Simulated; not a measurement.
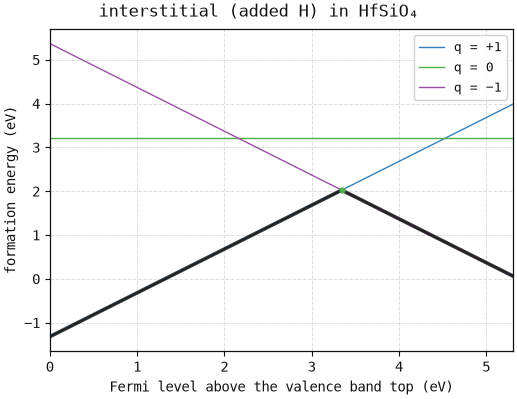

Caption: Formation energy of each charge state against the Fermi level for interstitial (added H) in HfSiO₄. The thick line follows the lowest charge state; the axis spans the host's computed gap.

The stable charge changes at 3.35 eV (+1/−1) above the valence band top. Of the charges run, the lowest is +1 at the valence band top, +1 at mid-gap and −1 at the conduction band bottom, 5.31 eV higher. Charge 0 is never the lowest although its neighbours on both sides are, a negative-U behaviour. With the Fermi level at mid-gap the formation energy is 1.3 eV against the elements' standard states.

Calculation: charge states of a point defect in a periodic supercell, each relaxed, energies over the elements' standard states with the Fermi level at the host's valence band top, point-charge and potential alignment terms added, no band filling term, levels over that top; plane waves with PAW datasets; energies extrapolated to zero smearing. Level: PBE, allowed.

- host atoms in supercell: 48
- wave cutoff: 420 eV
- k mesh: 2×2×2
- occupations: Gaussian
- smearing width: 0.01 eV
- k shift: (0.5, 0.5, 0.5) (mesh steps)
- start displacement: 0 Å
- defect kind: interstitial
- removed element: none
- added element: H
- defect place: (0.3333, 0.125, 0.7083) (fraction of the host cell vector)
- host gap: 5.308 eV
- static dielectric xx yy zz: (12.69, 12.69, 12.48)

Cell as given: a = 5.579 Å, b = 5.579 Å, c = 5.579 Å, α = 106.89°, β = 106.89°, γ = 114.76°; 12 atoms.

Keep in mind: charged cell in a neutralising background; coarse k mesh; potential alignment in doubt; small supercell; symmetry that the supercell leaves at the site kept.

Wall time of the runs: PBE single point (48 atoms), 13 s on 4 threads of Intel Xeon Platinum 8259CL (Skylake/Cascade Lake); PBE relaxation (3 runs, 49 atoms), 2.2 to 5.7 min each on 4 threads of Intel Xeon Platinum 8375C (Ice Lake). Launch command: `dft run input.yaml --threads 4 --pin off --max-ram 10240MiB --backend cpu --events-out ev --progress --plain --runs-dir out`. This isn't a like-for-like benchmark. The machines were shared, and the program was a development build.
